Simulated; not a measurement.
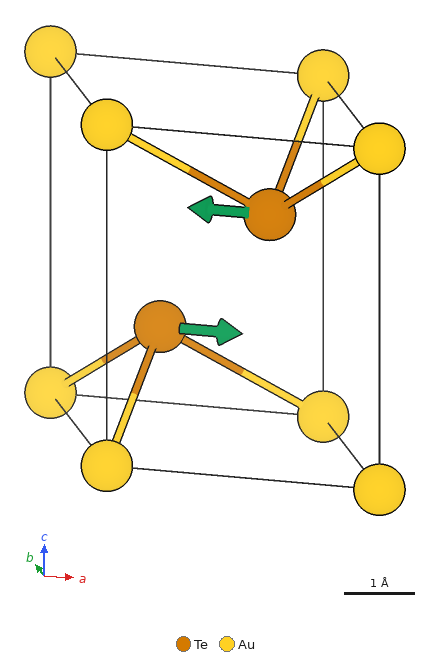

Lattice vibrations of solid Te$_{2}$Au, space group P-3m1 (No. 164), at the zone centre. The optical levels lie at 50 (×2), 127, 132 (×2), 144 cm⁻¹. One mode is drawn. Displacements are drawn as green arrows; their common scale and sign are arbitrary. The picture is a ball-and-stick view of the conventional cell, seen slightly off an axis. Lengths and directions refer to the drawn axes.

These are results of DFT LDA, scalar-relativistic, plane waves, PAW, not measurements. Set-up: plane-wave cutoff 420 eV; k-point mesh 12 × 12 × 8; occupations fermi dirac; smearing width 0.15 eV; no spin polarisation.

The frequencies depend somewhat on the k-mesh and the smearing.

**Which of these frequencies is the drawn mode's?**

The level at 50 cm⁻¹. This is the E_g mode (doubly degenerate; one member of the set is drawn), the lowest optical level, Raman-active by symmetry. The Au atoms stay at rest; atoms of one kind move against one another, with no net shift of their sublattice.

Cost: the LDA phonon run behind this took 14 min of wall time on one thread of Intel Xeon at 2.5 GHz (Skylake/Cascade Lake), with a peak memory of 2.1 GiB. The command was `dft run input.yaml --threads 1 --pin off --max-ram 3072MiB --backend cpu --events-out ev --progress --plain --runs-dir out`. The host was shared, and the program was a development build.
